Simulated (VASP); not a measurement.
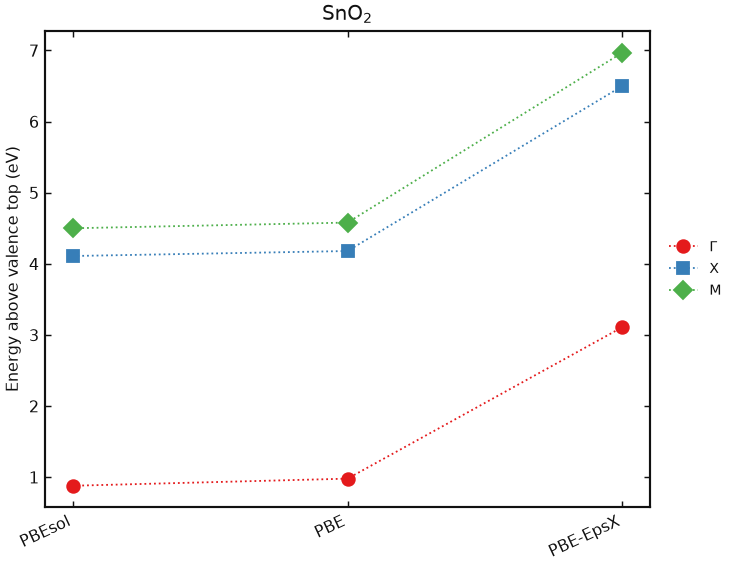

Lowest conduction level at each named k point, counted from the valence-band top at Γ, by several methods on one cell of rutile-type SnO₂, space group P4_2/mnm, 6 atoms in the cell; a = 4.771 Å, c = 3.217 Å (tetragonal axes). All runs are without spin-orbit coupling and carry no moments. The cell is at 6 GPa in PBE.

| method | program | Γ (eV) | X (eV) | M (eV) |
| --- | --- | --- | --- | --- |
| PBEsol | VASP | 0.88 | 4.11 | 4.50 |
| PBE | VASP | 0.98 | 4.18 | 4.58 |
| PBE-EpsX | VASP | 3.11 | 6.50 | 6.97 |

Q: Estimate the PBE0 values. It was run as: PBE0, VASP PAW PBE potentials, release 64 (Sn_d, O), 4×4×6 k mesh, 520 eV cutoff, Gaussian smearing of 0.03 eV (VASP 6.6.1).

A: Exact exchange opens the gap over the semilocal values shown, the highest of which is 0.98 eV (PBE) at Γ. PBE0 gives 3.42 eV at Γ, 6.83 eV at X and 7.32 eV at M, which is +2.44 eV from PBE at Γ.

Q: Does PBE0 shift these levels rigidly from PBE?

A: The shifts are +2.44 eV at Γ, +2.65 eV at X and +2.74 eV at M, and at points that aren't plotted +2.92 eV (Z), +2.94 eV (R) and +2.73 eV (A): over the named points that both runs hold, a spread of 0.49 eV on a mean of 2.74 eV, so one shift describes them only roughly.

Q: How do the methods rank at Γ?

A: From low to high: PBEsol 0.88, PBE 0.98, PBE-EpsX 3.11, PBE0 3.42 eV.

Settings. PBEsol: VASP PAW PBE potentials, release 64 (Sn_d, O), 6×6×8 k mesh, 600 eV cutoff, Gaussian smearing of 0.03 eV (VASP 6.6.1). PBE: VASP PAW PBE potentials, release 64 (Sn_d, O), 4×4×6 k mesh, 520 eV cutoff, Gaussian smearing of 0.03 eV (VASP 6.6.1). PBE-EpsX: a hybrid whose share of exact exchange is set to 1/ε∞, VASP PAW PBE potentials, release 64 (Sn_d, O), 4×4×6 k mesh, 520 eV cutoff, Gaussian smearing of 0.03 eV (VASP 6.6.1).

These are four of the 6 methods that were run on this cell. The cell was derived from a database entry in an earlier step, so it needn't be the measured one. PBEsol, PBE-EpsX and PBE0: the PAW data sets were made with another functional. LDA, GGA and most meta-GGA functionals understate gaps. PBE-EpsX and PBE0: the k mesh is thin for exact exchange.

Wall times with 6 atoms in the input: PBE band structure, 11 s on 4 MPI ranks; PBEsol cell relaxation, 1.8 min on 2 MPI ranks; PBE0 band structure, 25 min on 4 MPI ranks; PBE-EpsX band structure, 27 min on 4 MPI ranks. They ran on Intel Xeon 6975P-C (Granite Rapids) or Intel Xeon Platinum 8488C (Sapphire Rapids). Launch command of the longest: `mpirun -np 4 vasp_std > vasp.out`. Each time covers all that its run computed. The hosts were shared with other jobs.
